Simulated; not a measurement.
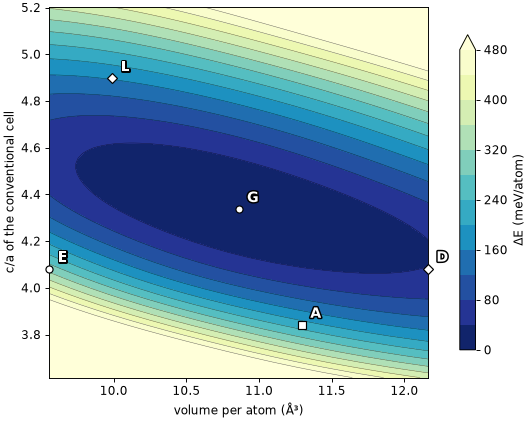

MgCN2 (R-3m, No. 166; 4 atoms in the cell). The energy is mapped over volume and the cell's shape. Coordinates scanned: (1) volume per atom; (2) c/a of the conventional cell. Nothing is relaxed (fractional coordinates fixed). The scan uses a 7 × 7 grid. Points are written as (first, second). Energies: meV/atom, counted from the lowest grid point. The calculation used DFT PBEsol, scalar-relativistic, plane waves, PAW. Settings: cutoff 520 eV, k-mesh 9×9×9, gaussian smearing 0.05 eV, no spin polarisation.

In the figure: filled contours, one colour for all values above the top of the scale, lettered points. Between grid points the surface is interpolated.

Question: Is E the lowest point of the computed grid?

Answer: No. E lies 302 meV/atom above the lowest grid point, which is at (10.86 Å³, 4.337).

Question: What kind of point is each of A, G, L: minimum, saddle, maximum or slope?

Answer: A: on a slope; G: minimum; L: on a slope. (In these two coordinates alone; a stationary point may lie a little off the grid point.)

Time and hardware: the run behind this (4 atoms in its input) took 3.2 min of wall time on one thread of Arm Neoverse V2. The command was `dft run input.yaml --threads 1 --pin off --max-ram 2048MiB --backend cpu --events-out ev --progress --plain --runs-dir out`. The host was shared, and the program was a development build.
